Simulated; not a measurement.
## Geometry relaxation, with input and output: ScAl$_{8}$Ga$_{7}$P$_{16}$ (part 1 of 2)

System: ScAl$_{8}$Ga$_{7}$P$_{16}$ (defect cell, 32 atoms in the cell).
Method: DFT PBE, scalar-relativistic, plane waves, PAW, no spin polarisation.

The structure derives from a Materials Project entry. It belongs to a series of runs on one base structure; here: Sc on a Ga site (a), charge +0, atoms relaxed at the host's cell.

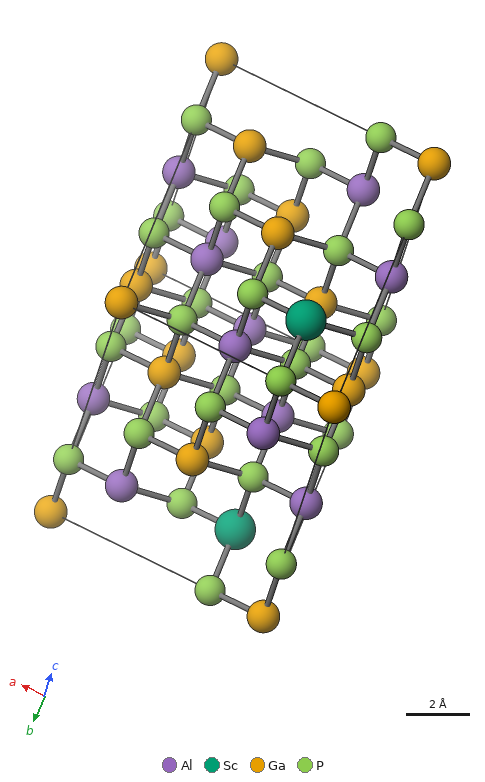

The structure as given in the input (ball-and-stick view of the cell of the calculation, seen at an oblique angle). An atom can appear more than once, as a periodic image.

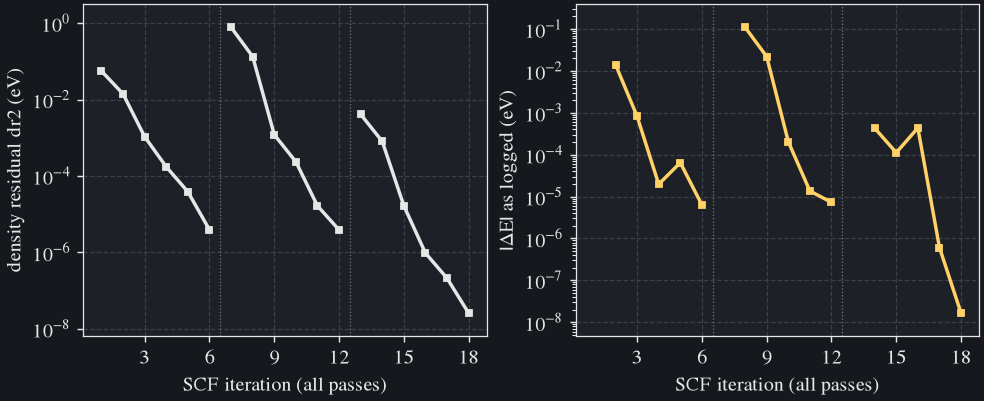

Convergence of the self-consistent field: density residual dr2 and size of the energy change against the SCF iteration. The dotted lines part the SCF passes of the relaxation: geometry steps, rejected trials and re-solves on a re-selected basis. The passes take 6, 6 and 6 iterations.

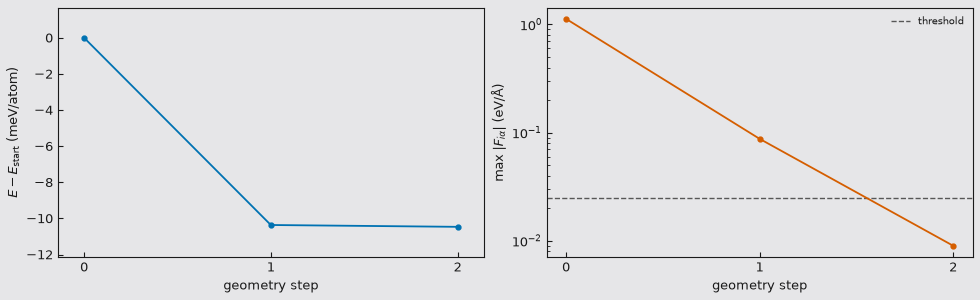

Progress of the relaxation, step by step (the first geometry is step 0 here and step 1 in the log).

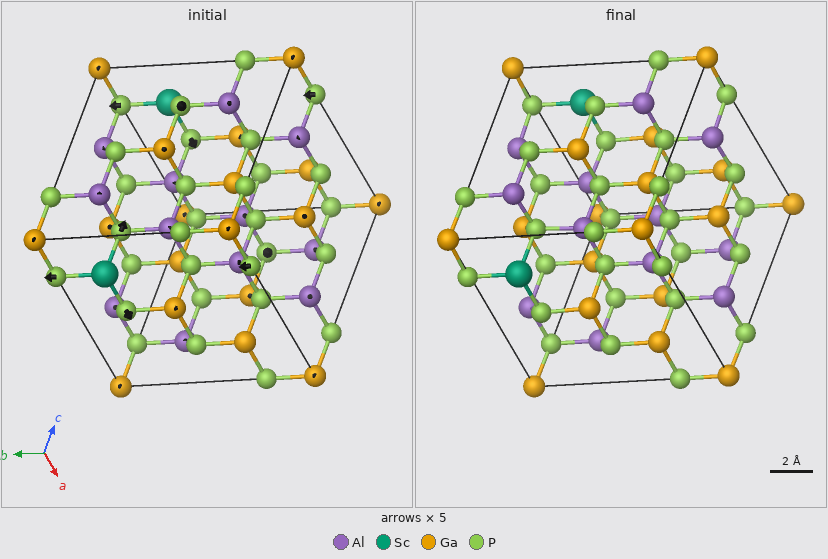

Before (left) and after (right) the relaxation, at one scale (ball-and-stick view of the cell of the calculation, seen at an oblique angle). The black arrows give the displacements, magnified 5 times. The largest moves, 0.12 Å, are those of P21, P23, P28 and P32. Largest moves by element: P 0.12 Å, Ga 0.03 Å, Al 0.03 Å. Sc stays in place. The cell stays as it was. Among the contacts that change: Sc9–P21 2.388 → 2.508 Å, Al1–P21 2.381 → 2.364 Å, Al1–P27 2.381 → 2.366 Å, Ga10–P23 2.388 → 2.381 Å. Among the angles that change: P28–Ga16–P29 109.3° → 106.6°, P17–Al8–P32 109.3° → 106.8°, Sc9–P32–Ga13 109.3° → 106.9°. The energy falls by 10.5 meV per atom in 2 geometry steps. Largest force component: 1.1 eV/Å at the start, 0.009 eV/Å at the end. (Atoms are counted from 1 in the order of the input.)

These pictures come from the run below.

## Input file
```yaml
crystal:
  lattice:
    - [0.0, 7.7921502913, 5.5019999399]
    - [0.0, -7.7921502913, 5.5019999399]
    - [7.7921502913, 0.0, -5.5019999399]
  atoms:
    - { symbol: Al, position: [0.75, 0.0, 0.25] }
    - { symbol: Al, position: [0.5, 0.25, 0.25] }
    - { symbol: Al, position: [0.0, 0.75, 0.25] }
    - { symbol: Al, position: [0.25, 0.5, 0.25] }
    - { symbol: Al, position: [0.5, 0.75, 0.75] }
    - { symbol: Al, position: [0.75, 0.5, 0.75] }
    - { symbol: Al, position: [0.25, 0.0, 0.75] }
    - { symbol: Al, position: [0.0, 0.25, 0.75] }
    - { symbol: Sc, position: [0.25, 0.75, 0.0] }
    - { symbol: Ga, position: [0.0, 0.0, 0.0] }
    - { symbol: Ga, position: [0.5, 0.5, 0.0] }
    - { symbol: Ga, position: [0.75, 0.25, 0.0] }
    - { symbol: Ga, position: [0.0, 0.5, 0.5] }
    - { symbol: Ga, position: [0.25, 0.25, 0.5] }
    - { symbol: Ga, position: [0.75, 0.75, 0.5] }
    - { symbol: Ga, position: [0.5, 0.0, 0.5] }
    - { symbol: P, position: [0.7505782768, 0.0005782768, 0.5] }
    - { symbol: P, position: [0.5005782768, 0.2505782768, 0.5] }
    - { symbol: P, position: [0.0005782768, 0.7505782768, 0.5] }
    - { symbol: P, position: [0.2505782768, 0.5005782768, 0.5] }
    - { symbol: P, position: [0.5005782768, 0.7505782768, 0.0] }
    - { symbol: P, position: [0.7505782768, 0.5005782768, 0.0] }
    - { symbol: P, position: [0.2505782768, 0.0005782768, 0.0] }
    - { symbol: P, position: [0.0005782768, 0.2505782768, 0.0] }
    - { symbol: P, position: [0.7494217232, 0.2494217232, 0.25] }
    - { symbol: P, position: [0.4994217232, 0.4994217232, 0.25] }
    - { symbol: P, position: [0.9994217232, 0.9994217232, 0.25] }
    - { symbol: P, position: [0.2494217232, 0.7494217232, 0.25] }
    - { symbol: P, position: [0.4994217232, 0.9994217232, 0.75] }
    - { symbol: P, position: [0.7494217232, 0.7494217232, 0.75] }
    - { symbol: P, position: [0.2494217232, 0.2494217232, 0.75] }
    - { symbol: P, position: [0.9994217232, 0.4994217232, 0.75] }
  host:
    lattice:
      - [3.8960751457, 0.0, 0.0]
      - [0.0, 3.8960751457, 0.0]
      - [0.0, 0.0, 5.5019999399]
    atoms:
      - { symbol: Al, position: [0.5, 0.5, 0.5] }
      - { symbol: Ga, position: [0.0, 0.0, 0.0] }
      - { symbol: P, position: [0.0, 0.5, 0.2511565535] }
      - { symbol: P, position: [0.5, 0.0, 0.7488434465] }
basis:
  ecutwfc: 420
  xc_grid: 2
kpoints:
  mp_grid: { grid: [1, 1, 1], shift: [0.0, 0.0, 0.0] }
hamiltonian:
  xc: pbe
scf:
  occupations: { method: gaussian, width: 0.01 }
output:
  forces: true
  stress: false
  eigenvalues: true
  charged_corrections:
    defect_position: [0.25, 0.75, 0.0]
    epsilon: [[11.5754, 0.0, 0.0], [0.0, 11.5754, 0.0], [0.0, 0.0, 11.6347]]
relax:
  adjacent_minimum: "off"
  f_tol: 0.025
  max_steps: 45
```

Command:
```bash
dft run input.yaml --threads 4 --pin off --max-ram 8192MiB --backend cpu --events-out ev --progress --plain --runs-dir out
```

## Output
```
Engine: dft, aarch64-unknown-linux-gnu
Pseudopotentials: kind: paw
Pseudopotential: Al, paw, valence charge 3, recommended cutoff 420 eV (normal), Al.paw
Pseudopotential: Sc, paw, valence charge 11, recommended cutoff 420 eV (normal), Sc.paw
Pseudopotential: Ga, paw, valence charge 13, recommended cutoff 420 eV (normal), Ga.paw
Pseudopotential: P, paw, valence charge 5, recommended cutoff 420 eV (normal), P.paw
Functional definition: PBE
  parameter kappa = 0.804
  parameter beta = 0.06672455060314922
  exchange = pbe_x(kappa = kappa, mu = beta*pi^2/3)
  correlation = pbe_c(beta = beta)
Crystal: 32 atoms, lattice volume = 668.137 Å³
Basis set: ecut = 420 eV, 13067 PW (Γ), exchange–correlation on 128×128×128 points (8 copies of the dense FFT grid, shifted against one another)
Bands: 135, of which v1, the nominal top of the filled ones, is band 103 counted from 1 (102 counted from 0)
Symmetry: 8 space group operations
Space group: I-42m (ITA 121), of the structure as read, at distance tolerance 8.7e-5 Å
k-points: 1
Non-local potential: Al, projectors of the file, l = 0: 2, l = 1: 2, l = 2: 1
Non-local potential: Sc, projectors of the file, l = 0: 3, l = 1: 2, l = 2: 3, l = 3: 1
Non-local potential: Ga, projectors of the file, l = 0: 2, l = 1: 2, l = 2: 3, l = 3: 1
Non-local potential: P, projectors of the file, l = 0: 2, l = 1: 2, l = 2: 2
PAW form: soft (Blöchl's): semilocal exchange-correlation on the pseudo side does not see the compensation charge
PAW one-centre angular grid: Al, 110 points (default); XC on 64 Gauss nodes
PAW one-centre angular grid: Sc, 590 points (default); XC on 64 Gauss nodes
PAW one-centre angular grid: Ga, 590 points (default); XC on 64 Gauss nodes
PAW one-centre angular grid: P, 110 points (default); XC on 64 Gauss nodes
Initial density: superposition of atomic densities (neutral atoms: chi_scale 0, normalization atom), corrected by the library's trained network
Initial wavefunctions: pseudopotential atomic-orbital guess
Functional: x = pbe(κ = 0.804, μ = 0.2195149727645171), c = pbe(β = 0.06672455060314922)
SCF iter   1: F=—  HF=-45022.535123 eV  |F-HF|=—  |Δ(HF+E_count)|=         —  Δρ=2.36e-3  dr2=5.54e-2  ethr=1.77e-3  ⟨swp⟩=8.0  Hψ=639  notcnv=0  defer=13
preconditioner: auto → Resta (q_TF=auto, 2.242 Å⁻¹)  ε∞=4.0  [insulator: Δε(μ)=1.532 eV  Ē_g=11.667 eV  σ=0.010 eV  W_gap=1.00  n_scr=134 (ndim 8)  ℏωp=20.2 eV  f_vac=0.000  D(μ)=0.00/eV (n_scr^D=0)  ε∞_Penn≈4.0]
SCF iter   2: F=—  HF=-45022.520889 eV  |F-HF|=—  |Δ(HF+E_count)|=   1.42e-2  Δρ=1.27e-3  dr2=1.40e-2  ethr=2.69e-5  ⟨swp⟩=3.0  Hψ=199  notcnv=0  defer=26
SCF iter   3: F=—  HF=-45022.520066 eV  |F-HF|=—  |Δ(HF+E_count)|=   8.23e-4  Δρ=3.20e-4  dr2=1.06e-3  ethr=6.81e-6  ⟨swp⟩=3.0  Hψ=222  notcnv=0  defer=26
SCF iter   4: F=—  HF=-45022.520046 eV  |F-HF|=—  |Δ(HF+E_count)|=   1.97e-5  Δρ=1.45e-4  dr2=1.73e-4  ethr=5.15e-7  ⟨swp⟩=2.0  Hψ=208  notcnv=0  defer=26
SCF iter   5: F=—  HF=-45022.520111 eV  |F-HF|=—  |Δ(HF+E_count)|=   6.47e-5  Δρ=8.21e-5  dr2=3.85e-5  ethr=8.40e-8  ⟨swp⟩=2.0  Hψ=208  notcnv=0  defer=26
SCF iter   6: F=-45022.520110 eV  HF=-45022.520105 eV  |F-HF|=5.13e-6  |Δ(HF+E_count)|=   6.32e-6  Δρ=2.22e-5  dr2=3.89e-6  ethr=7.58e-9  ⟨swp⟩=34.0  Hψ=969  notcnv=0
SCF 1 converged in 6 iterations: F = -45022.520110 eV  dr2 = 3.89e-6
  greatest PAW one-centre occupation: 0.998 electrons in one spin orbital (limit 2), on the Sc atom at site 8 (counted from 0), in its partial waves of l = 0
relax step   1: F+E_penalty+E_count = -45022.52010993 eV  Δ(F+E_penalty+E_count) = +0.000e0 eV  max|allowed force component| = 1.127e0 eV/Å  Δτ_max = 0.0000 Å  (6 SCF iters, dr2 threshold 1.56e-5 eV, accepted)
Initial density: handed on by an earlier stage of this run
Initial wavefunctions: those handed on with the density
iter 1 solved again at ethr=3.73e-4 eV; its pass at ethr=3.10e-3 eV (dr2=7.69e-1 eV) is discarded
SCF iter   1: F=—  HF=-45022.984087 eV  |F-HF|=—  |Δ(HF+E_count)|=         —  Δρ=6.20e-3  dr2=7.76e-1  ethr=3.73e-4  ⟨swp⟩=2.0  Hψ=402  notcnv=0  defer=28
preconditioner: auto → Resta (q_TF=auto, 2.242 Å⁻¹)  ε∞=4.0  [insulator: Δε(μ)=1.593 eV  Ē_g=11.708 eV  σ=0.010 eV  W_gap=1.00  n_scr=134 (ndim 8)  ℏωp=20.2 eV  f_vac=0.000  D(μ)=0.00/eV (n_scr^D=0)  ε∞_Penn≈4.0]
SCF iter   2: F=—  HF=-45022.873670 eV  |F-HF|=—  |Δ(HF+E_count)|=   1.10e-1  Δρ=2.80e-3  dr2=1.33e-1  ethr=3.73e-4  ⟨swp⟩=3.0  Hψ=145  notcnv=0  defer=28
SCF iter   3: F=—  HF=-45022.851648 eV  |F-HF|=—  |Δ(HF+E_count)|=   2.20e-2  Δρ=4.48e-4  dr2=1.20e-3  ethr=6.43e-5  ⟨swp⟩=4.0  Hψ=155  notcnv=0  defer=28
SCF iter   4: F=—  HF=-45022.851853 eV  |F-HF|=—  |Δ(HF+E_count)|=   2.05e-4  Δρ=1.33e-4  dr2=2.35e-4  ethr=5.81e-7  ⟨swp⟩=2.0  Hψ=242  notcnv=0  defer=28
iter 5 did not close the SCF: its close was put off for the readings that it lacked (scf_convergence_deferred on its scf_iter line)
SCF iter   5: F=-45022.851813 eV  HF=-45022.851840 eV  |F-HF|=2.68e-5  |Δ(HF+E_count)|=   1.36e-5  Δρ=5.72e-5  dr2=1.65e-5  ethr=1.14e-7  ⟨swp⟩=2.0  Hψ=206  notcnv=0  defer=28
SCF iter   6: F=-45022.851834 eV  HF=-45022.851833 eV  |F-HF|=9.31e-7  |Δ(HF+E_count)|=   7.27e-6  Δρ=2.26e-5  dr2=3.87e-6  ethr=8.01e-9  ⟨swp⟩=31.0  Hψ=883  notcnv=0
SCF 2 converged in 6 iterations: F = -45022.851834 eV  dr2 = 3.87e-6
relax step   2: F+E_penalty+E_count = -45022.85183350 eV  Δ(F+E_penalty+E_count) = -3.317e-1 eV  max|allowed force component| = 8.760e-2 eV/Å  Δτ_max = 0.1130 Å  (6 SCF iters, dr2 threshold 7.95e-5 eV, accepted)
SCF iter   1: F=—  HF=-45022.855188 eV  |F-HF|=—  |Δ(HF+E_count)|=         —  Δρ=4.48e-4  dr2=4.11e-3  ethr=3.02e-5  ⟨swp⟩=4.0  Hψ=195  notcnv=0  defer=26
preconditioner: auto → Resta (q_TF=auto, 2.242 Å⁻¹)  ε∞=4.0  [insulator: Δε(μ)=1.524 eV  Ē_g=11.642 eV  σ=0.010 eV  W_gap=1.00  n_scr=134 (ndim 8)  ℏωp=20.2 eV  f_vac=0.000  D(μ)=0.00/eV (n_scr^D=0)  ε∞_Penn≈4.0]
SCF iter   2: F=—  HF=-45022.854757 eV  |F-HF|=—  |Δ(HF+E_count)|=   4.31e-4  Δρ=2.21e-4  dr2=8.01e-4  ethr=2.00e-6  ⟨swp⟩=2.0  Hψ=190  notcnv=0  defer=26
SCF iter   3: F=—  HF=-45022.854645 eV  |F-HF|=—  |Δ(HF+E_count)|=   1.12e-4  Δρ=3.88e-5  dr2=1.66e-5  ethr=3.89e-7  ⟨swp⟩=2.0  Hψ=150  notcnv=0  defer=26
SCF iter   4: F=—  HF=-45022.855081 eV  |F-HF|=—  |Δ(HF+E_count)|=   4.36e-4  Δρ=1.34e-5  dr2=9.59e-7  ethr=8.05e-9  ⟨swp⟩=3.0  Hψ=216  notcnv=0  defer=26
SCF iter   5: F=—  HF=-45022.855081 eV  |F-HF|=—  |Δ(HF+E_count)|=   6.07e-7  Δρ=5.70e-6  dr2=2.11e-7  ethr=4.66e-10  ⟨swp⟩=2.0  Hψ=208  notcnv=0  defer=26
SCF iter   6: F=-45022.855081 eV  HF=-45022.855081 eV  |F-HF|=5.60e-9  |Δ(HF+E_count)|=   1.65e-8  Δρ=1.50e-6  dr2=2.57e-8  ethr=4.85e-11  ⟨swp⟩=22.0  Hψ=801  notcnv=0
SCF 3 converged in 6 iterations: F = -45022.855081 eV  dr2 = 2.57e-8
relax step   3: F+E_penalty+E_count = -45022.85508072 eV  Δ(F+E_penalty+E_count) = -3.247e-3 eV  max|allowed force component| = 8.986e-3 eV/Å  Δτ_max = 0.0078 Å  (6 SCF iters, accepted)
SCF converged after 6 iterations
Free energy (F): -45022.855081 eV
Harris-Foulkes:  -45022.855081 eV  (|F-HF|=5.60e-9)
Internal energy: -45022.855081 eV  (E = F + TS)
E sigma→0 (E₀):  -45022.855081 eV
Fermi energy:    6.521268 eV
--- Per-component energies (eV) ---
  E_band       = -639.072980
  E_kinetic    = 2390.555460
  E_local      = -19490.493039  (includes V_loc(G=0)·N_el)
  E_nonlocal   = 3687.387853
  E_hartree    = 8835.521746
  E_xc         = -1893.069675
  E_vxc        = -1742.757107  (∫ρ·V_xc dr)
  E_paw        = -27732.895761  (= ΣΔE_a)
  E_vpaw       = -3154.812223  (= ΣTr[D̂ρ^β])
  E_aug_tail   = -0.000707  (compensation charges beyond the density's cutoff)
  E_ewald      = -10819.860957
  E_smearing   = -0.000000  (= −TS)
  E_closure    = 0.000000  (closes the sum)
  Σ components = -45022.855081   (vs F -45022.855081, Δ=0.00e0)
```

Timing: a run of the PBE relaxation behind this (32 atoms in its input) took 12 s on 4 threads of AMD EPYC 7R43 (Zen 3), with a peak memory of 0.79 GiB. The machine was shared with other jobs. The program was a development build.
